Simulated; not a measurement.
**CuI: 7 runs along one coordinate**

System: CuI (4 atoms in the cell).
Method: Kohn-Sham DFT of a periodic cell, LDA, all-electron LAPW, scalar-relativistic, no spin polarisation.

The 7 runs differ only in the geometry, by an even scaling of the cell at fixed fractional positions. The structure derives from a Materials Project entry.

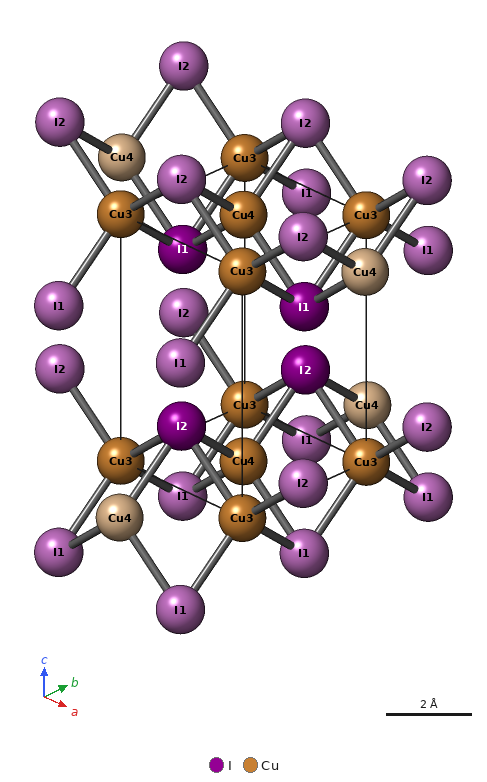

Figure 1. The structure of run 4 (ball-and-stick view of the cell of the calculation, seen at an oblique angle; neighbours outside the cell are drawn fainter; atoms are numbered from 1 in the order of the input).

### Input of run 4
```yaml
crystal:
  lattice:
    - [4.09019619, 0.0, 0.0]
    - [0.0, 4.09019619, 0.0]
    - [0.0, 0.0, 6.55145804]
  atoms:
    - { symbol: I, position: [0.0, 0.5, 0.74303436] }
    - { symbol: I, position: [0.5, 0.0, 0.25696564] }
    - { symbol: Cu, position: [0.0, 0.0, 0.0] }
    - { symbol: Cu, position: [0.5, 0.5, 0.0] }
kpoints:
  mp_grid: { grid: [7, 7, 4] }
scf:
  occupations: { method: fermi_dirac, width: 0.05 }
hamiltonian:
  xc: lda
  pseudopotentials: { kind: all_electron, lapw: { basis_error: 0.002 } }
output:
  forces: true
  stress: true
  eigenvalues: true
```

Command:
```bash
dft run input.yaml --threads 2 --pin off --max-ram 6144MiB --backend cpu --events-out ev --progress --plain --runs-dir out
```

Run 6 differs from it as follows:
```diff
-    - [4.09019619, 0.0, 0.0]
-    - [0.0, 4.09019619, 0.0]
-    - [0.0, 0.0, 6.55145804]
+    - [4.1440207334, 0.0, 0.0]
+    - [0.0, 4.1440207334, 0.0]
+    - [0.0, 0.0, 6.637671322]
```

### Results, with one run withheld

| run | volume per atom (Å³) | free energy per atom, from the lowest run given (meV) | pressure (GPa) | gap on the mesh (eV) |
| --- | --- | --- | --- | --- |
| 1 | 25.757 | 0.00 | −0.76 | 1.52 |
| 2 | 26.305 | 4.49 | −1.82 | 1.48 |
| 3 | 26.853 | 12.37 | −2.75 | 1.44 |
| 4 | 27.401 | 23.22 | −3.56 | 1.41 |
| 5 | 27.949 | 36.66 | −4.27 | 1.38 |
| 6 | 28.497 | ? | ? | ? |
| 7 | 29.045 | 70.03 | −5.42 | 1.32 |

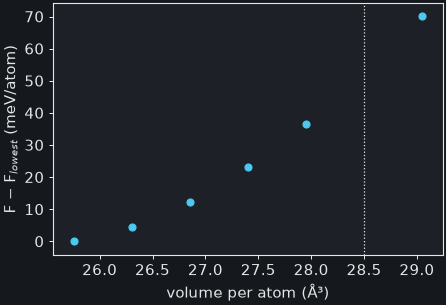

Figure 2. Free energy per atom of the runs given; the dotted line marks run 6.

Fit the runs given and predict run 6.

A cubic polynomial in V^(−2/3) (the Birch–Murnaghan form), fitted to the 6 runs given, misses them by under 0.01 meV per atom. With x = V^(−2/3) − 0.11061 Å⁻², it reads F = 18.588 − 7499.8 x + 7.026e+05 x² + 3.8933e+06 x³ (meV per atom). At run 6 it gives 52.36 meV per atom, and the run itself gives 52.36. The slope of the fit gives a pressure −dF/dV of −4.89 GPa there, and the run prints −4.89 GPa. The fit has no minimum inside this range. The gap on the mesh goes, without turning, from 1.52 eV in run 1 to 1.32 eV in run 7; run 6 has 1.35 eV. These are gaps of this functional on this mesh, which can miss the band edges; they aren't the measured gap.

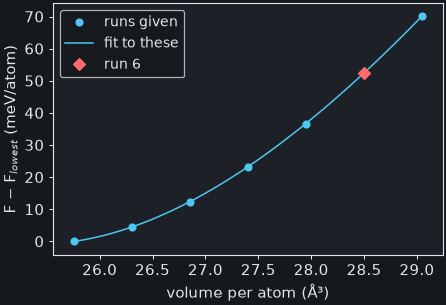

Figure 3. The fit and the withheld run.

### Output, shortened to warnings, some set-up lines, iterations and results (run 6)
```
Basis set: ecut = 246.9558329291353 eV, 1009 PW (Γ), exchange–correlation at level 2
Symmetry: 16 space group operations
k-points: 30 of 196
Initial density: superposition of atomic densities (chi_scale 0.1, normalization cell, long waves kept (reshape's long-wave potential 0.30 eV rms))
[...]
SCF iter   1: F=—  HF=-476900.688384 eV  |F-HF|=—  |Δ(HF+E_count)|=         —  Δρ=1.57e-2  dr2=2.88e-1  ethr=3.25e-4  ⟨swp⟩=3.0  Hψ=10646  notcnv=0
SCF iter   2: F=—  HF=-476901.618422 eV  |F-HF|=—  |Δ(HF+E_count)|=   9.30e-1  Δρ=1.25e-2  dr2=7.34e-1  ethr=3.25e-4  ⟨swp⟩=3.0  Hψ=5461  notcnv=0
SCF iter   3: F=—  HF=-476900.241266 eV  |F-HF|=—  |Δ(HF+E_count)|=    1.38e0  Δρ=6.37e-3  dr2=2.13e-1  ethr=3.25e-4  ⟨swp⟩=3.0  Hψ=5094  notcnv=0
SCF iter   4: F=—  HF=-476900.066368 eV  |F-HF|=—  |Δ(HF+E_count)|=   1.75e-1  Δρ=3.21e-3  dr2=1.55e-2  ethr=1.76e-5  ⟨swp⟩=2.0  Hψ=8139  notcnv=0
SCF iter   5: F=—  HF=-476900.051272 eV  |F-HF|=—  |Δ(HF+E_count)|=         —  Δρ=1.05e-3  dr2=1.91e-3  ethr=1.76e-5  ⟨swp⟩=2.0  Hψ=4564  notcnv=0
SCF iter   6: F=—  HF=-476900.049045 eV  |F-HF|=—  |Δ(HF+E_count)|=   2.23e-3  Δρ=3.63e-4  dr2=2.94e-4  ethr=2.17e-6  ⟨swp⟩=2.4  Hψ=4575  notcnv=0
SCF iter   7: F=—  HF=-476900.049003 eV  |F-HF|=—  |Δ(HF+E_count)|=   4.18e-5  Δρ=1.03e-4  dr2=3.05e-5  ethr=3.34e-7  ⟨swp⟩=2.0  Hψ=4564  notcnv=0
SCF iter   8: F=—  HF=-476900.049005 eV  |F-HF|=—  |Δ(HF+E_count)|=   1.38e-6  Δρ=3.94e-5  dr2=6.00e-6  ethr=3.47e-8  ⟨swp⟩=2.0  Hψ=4564  notcnv=0
SCF iter   9: F=—  HF=-476900.049003 eV  |F-HF|=—  |Δ(HF+E_count)|=   1.35e-6  Δρ=1.58e-5  dr2=8.12e-7  ethr=6.82e-9  ⟨swp⟩=2.1  Hψ=4566  notcnv=0
SCF iter  10: F=—  HF=-476900.049003 eV  |F-HF|=—  |Δ(HF+E_count)|=   4.71e-7  Δρ=3.13e-6  dr2=2.42e-8  ethr=9.23e-10  ⟨swp⟩=3.0  Hψ=4708  notcnv=0
SCF iter  11: F=-476900.049003 eV  HF=-476900.049003 eV  |F-HF|=1.39e-8  |Δ(HF+E_count)|=   3.27e-8  Δρ=7.24e-7  dr2=8.54e-10  ethr=2.75e-11  ⟨swp⟩=2.3  Hψ=4575  notcnv=0
SCF 1 converged in 11 iterations: F = -476900.049003 eV  dr2 = 8.54e-10
SCF converged after 11 iterations
Free energy (F): -476900.049003 eV
Harris-Foulkes:  -476900.049003 eV  (|F-HF|=1.39e-8)
Internal energy: -476900.049003 eV  (E = F + TS)
E sigma→0 (E₀):  -476900.049003 eV
Entropy (-TS):   -0.000000 eV (-0.000 meV/atom)
Fermi energy:    9.107405 eV
--- Per-component energies (eV) ---
  E_band       = -3727.427567
  E_kinetic    = 500876.368463
  E_xc         = -13103.268094
  E_electrostatic = -964673.149371  (all electrons and nuclei)
  E_smearing   = -0.000000  (= −TS)
  E_closure    = 0.000000  (closes the sum)
  E_atoms      = -476886.325328  (free atoms, spherical and without spin; not in F)
  Σ components = -476900.049003   (vs F -476900.049003, Δ=0.00e0)
  Basis errors (estimates in eV, not in F): energy 7.9e-4 per atom: plane waves 7.2e-4 (4.2e-4 summed), levels above the bands 1.3e-65, relativity 6.7e-9, radial functions 7.3e-5, core shells 7.0e-9; eigenvalues (radial functions only) 1.5e-6; not estimated: angular momenta, meshes, grids; target …
--- Forces (eV/Å), atoms counted from 1 ---
  atom   1  I      0.00000000     0.00000000     0.78593218
  atom   2  I      0.00000000     0.00000000    -0.78593218
  atom   3  Cu     0.00000000     0.00000000     0.00000000
  atom   4  Cu     0.00000000     0.00000000    -0.00000000
  max |Σ_I F_I| component: 0.00e0 eV/Å
--- Stress (GPa, compression-positive) ---
       -4.920652       0.000000       0.000000
        0.000000      -4.920652       0.000000
        0.000000       0.000000      -4.818280
  P = ⅓ Tr σ = -4.8865 GPa (-48.865 kbar)
```

Time and hardware: 7 timed runs behind this (LDA single point; inputs of 4 atoms) needed 12 to 17 s of wall time each (median 12 s), on 2 threads of Intel Xeon 6975P-C (Granite Rapids). The hosts were shared, and the program was a development build.
